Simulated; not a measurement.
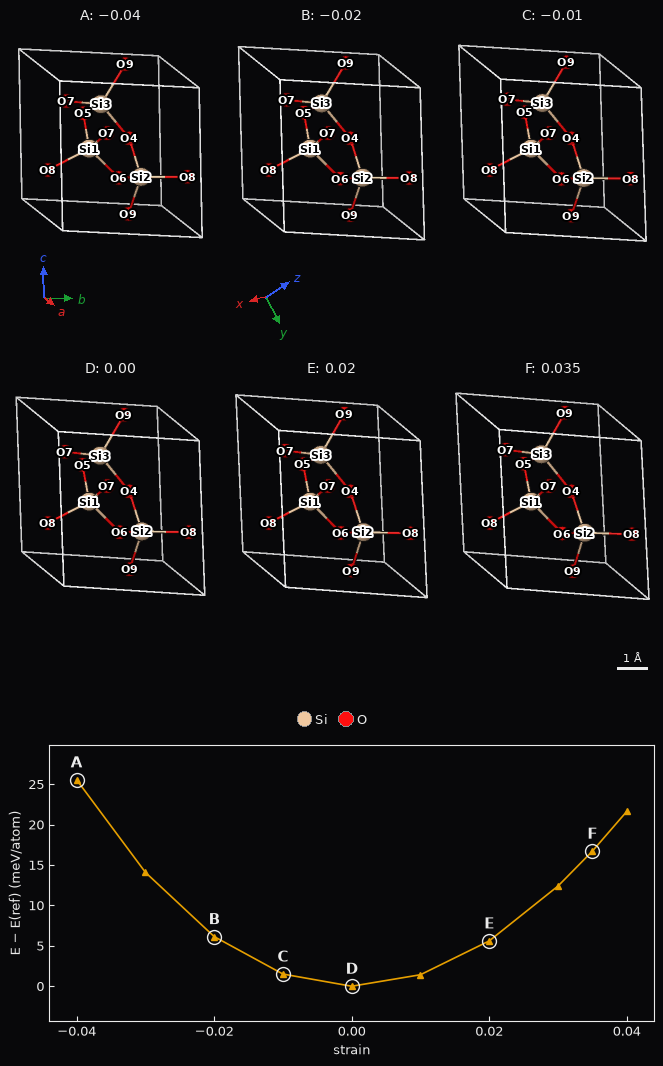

Energy scan for crystalline SiO$_{2}$ (R32), in which the cell is strained along y alone, with the atoms kept at their fractional coordinates. x, y and z are the Cartesian axes of the input. The lettered frames are marked on the plot. Style: ball-and-stick. Shown: the cell of the calculation, slightly off an axis.

Computed with DFT PBEsol, scalar-relativistic, plane waves, PAW. (plane-wave cutoff 420 eV; k-point mesh 6 × 6 × 6; occupations gaussian; smearing width 0.05 eV; no spin polarisation). Energies (free energies at the smearing named) are counted from the relaxed crystal.

### Read off the main features of the energy profile.

Of the computed points the lowest is at the strain 0.00, 0.0 meV/atom. At the ends of the scan the energy is 25.5 meV/atom (−0.04) and 21.6 meV/atom (0.04). The curvature at zero strain, (1/V) d²E/dε², is about 290 GPa; it is C₂₂ with clamped ions. The distortion takes the space group from R32 to C2. At the strain −0.04 the cell of the drawing goes a 5.308 → 5.268 Å, b 5.308 → 5.268 Å, c 5.308 → 5.148 Å, α 97.7° → 96.2°, β 97.7° → 96.2°, γ 97.7° → 98.7°.

The computed points:

```csv
strain,E − E(ref) (meV/atom)
−0.040,25.5
−0.030,14.1
−0.020,6.1
−0.010,1.5
0.000,0.0
0.010,1.4
0.020,5.6
0.030,12.4
0.035,16.7
0.040,21.6
```

Time and hardware: 10 of the runs behind this (PBEsol single point; inputs of 9 atoms) needed 4.5 to 14 s of wall time each (median 10 s), on 2 threads of Intel Xeon at 2.6 GHz (Ice Lake). Launch command: `dft run input.yaml --threads 2 --pin off --max-ram 5120MiB --backend cpu --events-out ev --progress --plain --runs-dir out`. The hosts were shared, and the program was a development build.
